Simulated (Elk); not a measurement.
**SiC: single-point calculation**

SiC (P1, 4 atoms in the cell), computed with DFT, PBE, all-electron APW+lo, Dirac cores, scalar-relativistic bands (Elk 11.2.3 (patched build)).

The structure derives from an entry of the Crystallography Open Database. The run did not end well. It belongs to a series of runs on one base structure; here: equal xy, yz and zx shear strains of -3 %.

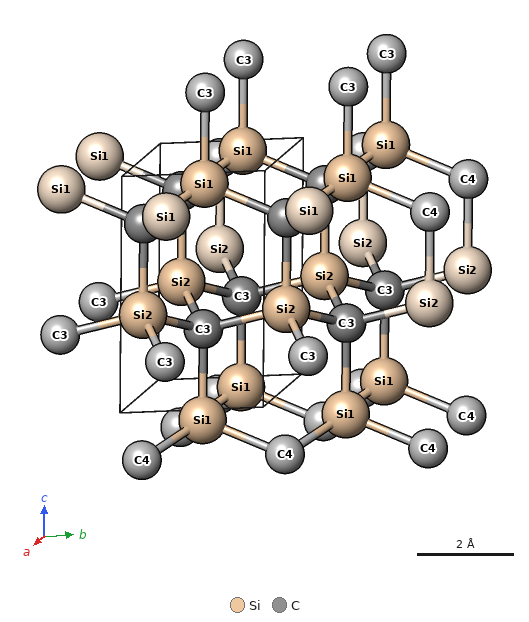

Figure 1. The input geometry (ball-and-stick view of the cell of the calculation, repeated 2 × 2 × 1, seen slightly off an axis; neighbours outside the cell are drawn fainter; atoms are numbered from 1 in the order of the input). Near neighbours in the crystal (not all of them lie inside the picture): Si has 4 C at 1.82 to 1.94 Å; C has 4 Si at 1.82 to 1.94 Å.

### Input file (elk.in)
```
tasks
  0
  110
  115
  21

xctype
  20

rgkmax
  8.0

gmaxvr
  16.0

lmaxapw
  10

lmaxo
  7

lmaxi
  3

nrmtscf
  2.0

nempty
  8

epspot
  1e-06

epsengy
  1e-05

maxscl
  120

hmaxvr
  6.0

lradstp
  4

swidth
  0.003

tforce
  .true.

sppath
  './'

avec
  5.81279416994 -0.08719191256 -0.08719191256
  -2.98190749624 5.07762337453 -0.03191445499
  -0.14309006216 -0.14309006216 9.53933747711

atoms
  2
  'Si.in'
  2
  0.333333333300 0.666666666700 0.000000000000   0.000 0.000 0.000
  0.666666666700 0.333333333300 0.500000000000   0.000 0.000 0.000
  'C.in'
  2
  0.333333333300 0.666666666700 0.385000000000   0.000 0.000 0.000
  0.666666666700 0.333333333300 0.885000000000   0.000 0.000 0.000

ngridk
  12 12 7

plot1d
  9 40
  0.0000000000 0.0000000000 0.0000000000
  0.0000000000 -0.0000000000 0.5000000000
  -0.5000000000 0.5000000000 0.0000000000
  0.0000000000 0.0000000000 0.0000000000
  0.0000000000 -0.5000000000 -0.0000000000
  -0.5000000000 0.0000000000 0.5000000000
  0.0000000000 0.0000000000 0.0000000000
  -0.5000000000 0.0000000000 -0.0000000000
  0.0000000000 -0.5000000000 0.5000000000
```

### Species file Si.in
```
 'Si'                                       : spsymb
 'silicon'                                  : spname
  -14.0000                                  : spzn
   51196.73458                              : spmass
  0.534522E-06    1.7700    46.0261    400    : rminsp, rmt, rmaxsp, nrmt
   7                                        : nstsp
   1   0   1   2.00000  T                   : nsp, lsp, ksp, occsp, spcore
   2   0   1   2.00000  T
   2   1   1   2.00000  T
   2   1   2   4.00000  T
   3   0   1   2.00000  F
   3   1   1   1.00000  F
   3   1   2   1.00000  F
   1                                        : apword
    0.1500   0  F                           : apwe0, apwdm, apwve
   0                                        : nlx
  3    : nlorb
   0   2                                    : lorbl, lorbord
    0.1500   0  F                           : lorbe0, lorbdm, lorbve
    0.1500   1  F
   1   2                                    : lorbl, lorbord
    0.1500   0  F                           : lorbe0, lorbdm, lorbve
    0.1500   1  F
   2   2
    0.3000   0  F
    0.3000   1  F
```

### Species file C.in
```
 'C'                                        : spsymb
 'carbon'                                   : spname
  -6.00000                                  : spzn
   21894.16674                              : spmass
  0.816497E-06    1.4500    39.9481    300    : rminsp, rmt, rmaxsp, nrmt
   4                                        : nstsp
   1   0   1   2.00000  T                   : nsp, lsp, ksp, occsp, spcore
   2   0   1   2.00000  F
   2   1   1   1.00000  F
   2   1   2   1.00000  F
   1                                        : apword
    0.1500   0  F                           : apwe0, apwdm, apwve
   0                                        : nlx
   3                                        : nlorb
   0   2                                    : lorbl, lorbord
    0.1500   0  F                           : lorbe0, lorbdm, lorbve
    0.1500   1  F
   1   2                                    : lorbl, lorbord
    0.1500   0  F                           : lorbe0, lorbdm, lorbve
    0.1500   1  F
   0   2                                    : lorbl, lorbord
    0.1500   0  F                           : lorbe0, lorbdm, lorbve
   -0.5012   0  T
```

Launch command:
```bash
OMP_NUM_THREADS=1 elk
```

### INFO.OUT (set-up, first and last loops)
```
┌─────────────────────────┐
│ Elk code version 11.2.3 │
└─────────────────────────┘

All units are atomic (Hartree, Bohr, etc.)

┌─────────────────────────────────────────────────┐
│ Ground-state run starting from atomic densities │
└─────────────────────────────────────────────────┘

Lattice vectors :
   5.812794170     -0.8719191256E-01 -0.8719191256E-01
  -2.981907496       5.077623375     -0.3191445499E-01
 -0.1430900622     -0.1430900622       9.539337477

Reciprocal lattice vectors :
   1.090925430      0.6408249481      0.2597625567E-01
  0.1901593894E-01   1.248713324      0.1901593894E-01
  0.1003494826E-01  0.1003494826E-01  0.6589616024

Unit cell volume      :    278.9475515
Brillouin zone volume :   0.8892360307

Muffin-tin inner radius fraction :   0.1000000000E-01

Nuclei treated as point charges

Species : 1 (Si)
 parameters loaded from : Si.in
 name : silicon
 nuclear charge    :   -14.00000000
 electronic charge :    14.00000000
 atomic mass :    51196.73458
 muffin-tin radius :    1.770000000
 number of radial points in muffin-tin :    797
 inner part over the whole radius :   0.9499096435E-02
 number on inner part of muffin-tin    :    561
 approximate nuclear radius :   0.5963282101E-04
 number of mesh points to nuclear radius :    275
 atomic positions (lattice), magnetic fields (Cartesian) :
  1 :   0.00000000  0.00000000  0.00000000    0.00000000  0.00000000  0.00000000
  2 :   0.33333333  0.66666667  0.50000000    0.00000000  0.00000000  0.00000000

Species : 2 (C)
 parameters loaded from : C.in
 name : carbon
 nuclear charge    :   -6.000000000
 electronic charge :    6.000000000
 atomic mass :    21894.16674
 muffin-tin radius :    1.450000000
 number of radial points in muffin-tin :    597
 inner part over the whole radius :   0.9499821805E-02
 number on inner part of muffin-tin    :    413
 approximate nuclear radius :   0.4747601631E-04
 number of mesh points to nuclear radius :    189
 atomic positions (lattice), magnetic fields (Cartesian) :
  1 :   0.00000000  0.00000000  0.38500000    0.00000000  0.00000000  0.00000000
  2 :   0.33333333  0.66666667  0.88500000    0.00000000  0.00000000  0.00000000

Total number of atoms per unit cell :    4
Total muffin-tin volume :    71.99573642
 ratio of muffin-tin to unit cell volume :   0.2580977537

Spin treatment :
 spin-unpolarised

Number of Bravais lattice symmetries :    2
Number of crystal symmetries         :    1
Crystal has no inversion symmetry
Complex Hermitian eigensolver will be used

k-point grid :     12    12     7
k-point offset :    0.000000000       0.000000000       0.000000000
k-point set is reduced with full crystal symmetry group
Total number of k-points :     1008

Muffin-tin radius times maximum |G+k| :    8.000000000
 using average radius
Maximum |G+k| for APW functions       :    4.968944099
Maximum (1/2)|G+k|²                   :    12.34520273
Maximum |G| for potential and density :    16.00000000
Constant for pseudocharge density :    7
 order of it for each species :   14  14
 order of it for pair densities of each species (exact exchange by exxq0 0: 15) :   14  10
Radial integration step length :    4

G-vector grid sizes :     30    30    49
Number of G-vectors :    19271

Maximum angular momentum used for
 APW functions            :   10
 outer part of muffin-tin :    7
 inner part of muffin-tin :    3

Total nuclear charge    :   -40.00000000
Total core charge       :    24.00000000
Total valence charge    :    16.00000000
Total excess charge     :    0.000000000
Total electronic charge :    40.00000000

Effective Wigner radius, rₛ :    1.185199113

Number of empty states         :     32
Total number of valence states :     41
Total number of core states    :     24

Third-order local-orbitals added for an l without core states : T
Total number of local-orbitals :     44

Exchange-correlation functional :     20     0     0
 Perdew-Burke-Ernzerhof, Phys. Rev. Lett. 77, 3865 (1996)
 gradient requirement :    1
 generalised gradient approximation (GGA)

Smearing type :    3
 Fermi-Dirac
Smearing width :   0.3000000000E-02
Effective electronic temperature (K) :    947.3250744

Mixing type :    3
 Broyden mixing, J. Phys. A: Math. Gen. 17, L317 (1984)

Kohn-Sham potential initialised from atomic data

┌──────────────────────────────┐
│ Self-consistent loop started │
└──────────────────────────────┘

┌─────────────────┐
│ Loop number : 1 │
└─────────────────┘

Energies :
 Fermi                       :     0.23875420744386
 sum of occupied eigenvalues :     -353.49096008702
 electron kinetic            :      657.85033173868
 core electron kinetic       :      634.69485985975
 Coulomb                     :     -1261.8937836777
 Coulomb potential           :     -939.73781198326
 nuclear-nuclear             :     -145.35778124468
 electron-nuclear            :     -1296.6558490874
 Hartree                     :      180.11984665438
 Madelung                    :     -792.02487768603
 xc potential                :     -71.603479842447
 exchange                    :     -51.500671523862
 correlation                 :     -1.5260356240663
 electron entropic           :    -0.61648403368171E-11
 total energy                :     -657.07015908692

Density of states at Fermi energy :   0.3300541809E-07
 (states/Hartree/unit cell)

Estimated indirect band gap :   0.1637042573
 from k-point 1 to k-point 7
Estimated direct band gap   :   0.2183370097
 at k-point 7

Charges :
 core                        :    24.00000000
 valence                     :    16.00000000
 interstitial                :    8.110093363
 muffin-tins (core leakage)
  species : 1 (Si)
   atom 1                    :    11.09673618     (  0.1243536919E-01)
   atom 2                    :    11.09305376     (  0.1243265453E-01)
  species : 2 (C)
   atom 1                    :    4.849122463     (  0.7557472687E-04)
   atom 2                    :    4.850994232     (  0.7558193605E-04)
 total in muffin-tins        :    31.88990664
 total calculated charge     :    39.97487328
 total charge                :    40.00000000
 error                       :   0.2512671651E-01

┌─────────────────┐
│ Loop number : 2 │
└─────────────────┘

Energies :
 Fermi                       :     0.24097490283809
 sum of occupied eigenvalues :     -353.45465099381
 electron kinetic            :      657.79189360126
 core electron kinetic       :      634.65818405553
 Coulomb                     :     -1261.8888298559
 Coulomb potential           :     -939.74533447153
 nuclear-nuclear             :     -145.35778124468
 electron-nuclear            :     -1296.6374702982
 Hartree                     :      180.10642168698
 Madelung                    :     -792.01616262015
 xc potential                :     -71.501210123547
 exchange                    :     -51.494110779633
 correlation                 :     -1.5264674841493
 electron entropic           :    -0.61613122005204E-11
 total energy                :     -657.11751451844

Density of states at Fermi energy :   0.3300363082E-07
 (states/Hartree/unit cell)

Estimated indirect band gap :   0.1619803429
 from k-point 1 to k-point 7
Estimated direct band gap   :   0.2168205149
 at k-point 7

Charges :
 core                        :    24.00000000
 valence                     :    16.00000000
 interstitial                :    8.121723557
 muffin-tins (core leakage)
  species : 1 (Si)
   atom 1                    :    11.10089117     (  0.1242371702E-01)
   atom 2                    :    11.09723293     (  0.1242095122E-01)
  species : 2 (C)
   atom 1                    :    4.839145689     (  0.7566296013E-04)
   atom 2                    :    4.841006658     (  0.7567031365E-04)
 total in muffin-tins        :    31.87827644
 total calculated charge     :    39.97489704
 total charge                :    40.00000000
 error                       :   0.2510295882E-01

RMS change in Kohn-Sham potential (target) :    2.361392004     (  0.1000000000E-05)
Absolute change in total energy (target)   :   0.4735543152E-01 (  0.1000000000E-04)

[... loops left out ...]

┌──────────────────┐
│ Loop number : 10 │
└──────────────────┘

Energies :
 Fermi                       :     0.36812814557006
 sum of occupied eigenvalues :     -350.11908743690
 electron kinetic            :      657.73993909851
 core electron kinetic       :      634.57066981029
 Coulomb                     :     -1261.3032996316
 Coulomb potential           :     -939.79926934295
 nuclear-nuclear             :     -145.35778124468
 electron-nuclear            :     -1295.3614002239
 Hartree                     :      179.41588183699
 Madelung                    :     -791.40366496013
 xc potential                :     -68.059757192462
 exchange                    :     -51.192936832025
 correlation                 :     -1.5490390003301
 electron entropic           :    -0.90393843733415E-09
 total energy                :     -656.30533636635

Density of states at Fermi energy :   0.6433854625E-05
 (states/Hartree/unit cell)

Estimated indirect band gap :   0.8018229250E-01
 from k-point 1 to k-point 7
Estimated direct band gap   :   0.1445687118
 at k-point 7

Charges :
 core                        :    24.00000000
 valence                     :    16.00000000
 interstitial                :    8.656891547
 muffin-tins (core leakage)
  species : 1 (Si)
   atom 1                    :    11.28447737     (  0.1191703744E-01)
   atom 2                    :    11.28267122     (  0.1191399090E-01)
  species : 2 (C)
   atom 1                    :    4.387249357     (  0.7789872246E-04)
   atom 2                    :    4.388710501     (  0.7791713725E-04)
 total in muffin-tins        :    31.34310845
 total calculated charge     :    39.97598262
 total charge                :    40.00000000
 error                       :   0.2401738166E-01

RMS change in Kohn-Sham potential (target) :   0.7220514208E-03 (  0.1000000000E-05)
Absolute change in total energy (target)   :   0.4853400562E-02 (  0.1000000000E-04)

┌──────────────────┐
│ Loop number : 11 │
└──────────────────┘
```

### File EVALCORE.OUT
```
Species :    1 (Si), atom :    1
 n =  1, l =  0, k =  1 :   -65.07512036
 n =  2, l =  0, k =  1 :   -4.579589347
 n =  2, l =  1, k =  1 :   -2.980007803
 n =  2, l =  1, k =  2 :   -2.956261208

Species :    1 (Si), atom :    2
 n =  1, l =  0, k =  1 :   -65.07533118
 n =  2, l =  0, k =  1 :   -4.579707121
 n =  2, l =  1, k =  1 :   -2.980131335
 n =  2, l =  1, k =  2 :   -2.956384263

Species :    2 (C), atom :    1
 n =  1, l =  0, k =  1 :   -9.370579690

Species :    2 (C), atom :    2
 n =  1, l =  0, k =  1 :   -9.370510319
```

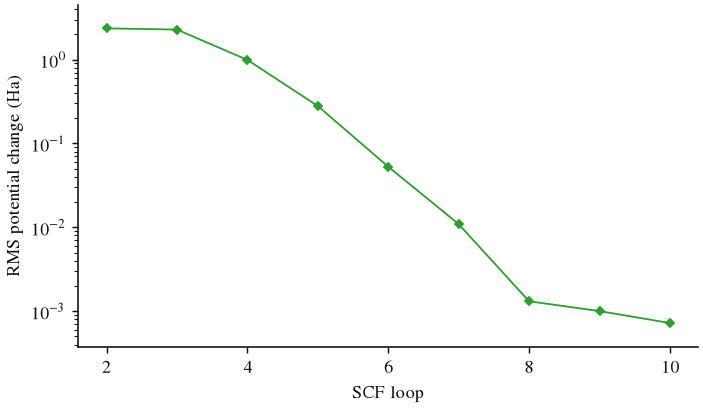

Figure 2. Convergence of the self-consistent field: RMS potential change against the SCF loop. The run ended after 10 loops.

### What the run reported

```tsv
quantity	value
outcome	stopped at the time limit
space group (tolerance 0.01 Å)	P1 (1)
hardware	1 thread of Arm Neoverse N1, 60 GiB of memory available, shared host
wall time	1.8 h
peak memory	0.58 GiB
```

### What went wrong

The run was cut off by its time limit, so the output is incomplete.
